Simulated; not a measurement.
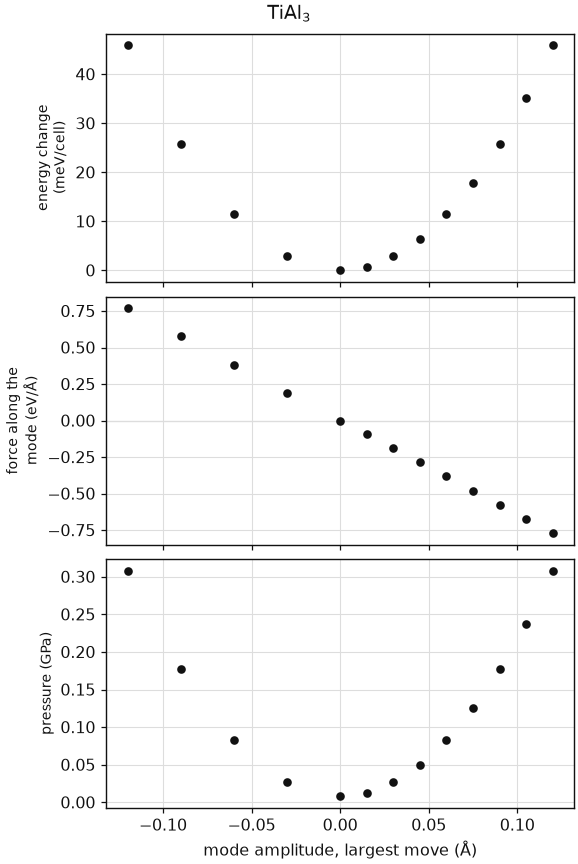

The plot gives the computed energy change, force along the mode and pressure against mode amplitude for TiAl₃, space group I4/mmm (No. 139).

The given structure:
```yaml
crystal:
  lattice:
    - [-1.90777, 1.90777, 4.27700]
    - [1.90777, -1.90777, 4.27700]
    - [1.90777, 1.90777, -4.27700]
  atoms:
    - { symbol: Ti, position: [0.00000, 0.00000, 0.00000] }
    - { symbol: Al, position: [0.50000, 0.50000, 0.00000] }
    - { symbol: Al, position: [0.75000, 0.25000, 0.50000] }
    - { symbol: Al, position: [0.25000, 0.75000, 0.50000] }
```

Displacement pattern for amplitude 1 (x, y, z for each atom, in the order of the cell):
| atom | x | y | z |
| --- | --- | --- | --- |
| Ti1 | 0.00 | 0.00 | −0.56 |
| Al2 | 0.00 | 0.00 | 1.00 |
| Al3 | 0.00 | 0.00 | −0.01 |
| Al4 | 0.00 | 0.00 | −0.01 |

Calculation: a normal mode of the cell frozen into a crystal at growing amplitude, by plane-wave density functional theory with PAW datasets, free energies less that of the undisturbed cell, pressure positive in compression; scalar-relativistic. Level: PBEsol, no spin polarisation.

wave cutoff 420 eV; k mesh 18×18×18; occupations Gaussian; smearing width 0.15 eV; k shift (0, 0, 0) (mesh steps); start relaxed.

The points at mode amplitude −0.09, −0.03, 0.06 and 0.12 follow from computed ones by symmetry.

Does the undistorted structure sit at the bottom of the curve?

Yes: the energy rises on both sides of the starting structure, which is therefore a minimum along this path.

How does the force along the mode vary with mode amplitude?

It falls from 0.77 eV/Å at mode amplitude −0.120 Å to −0.77 eV/Å at 0.120 Å, and changes sign near 0.000 Å.

What does the pressure do across the range?

It goes from 0.308 GPa at mode amplitude −0.120 Å to 0.308 GPa at 0.120 Å, not monotonically, with a low of 0.008 GPa at 0.000 Å.

What does the calculation give for the harmonic force constant k (E = k x²/2 near the start)?

6.35 eV/Å².

What does the calculation give for the phonon wavenumber?

203 cm⁻¹.

Run times: 9 of the runs behind this (PBEsol single point; inputs of 4 atoms) needed 14 to 55 s of wall time each (median 54 s), on 1 to 2 threads of Intel Xeon 6975P-C (Granite Rapids) or Intel Xeon at 2.5 GHz (Skylake/Cascade Lake). Launch command of the longest: `dft run input.yaml --threads 2 --pin off --max-ram 5120MiB --backend cpu --events-out ev --progress --plain --runs-dir out`. The hosts were shared with other jobs. The program was a development build.
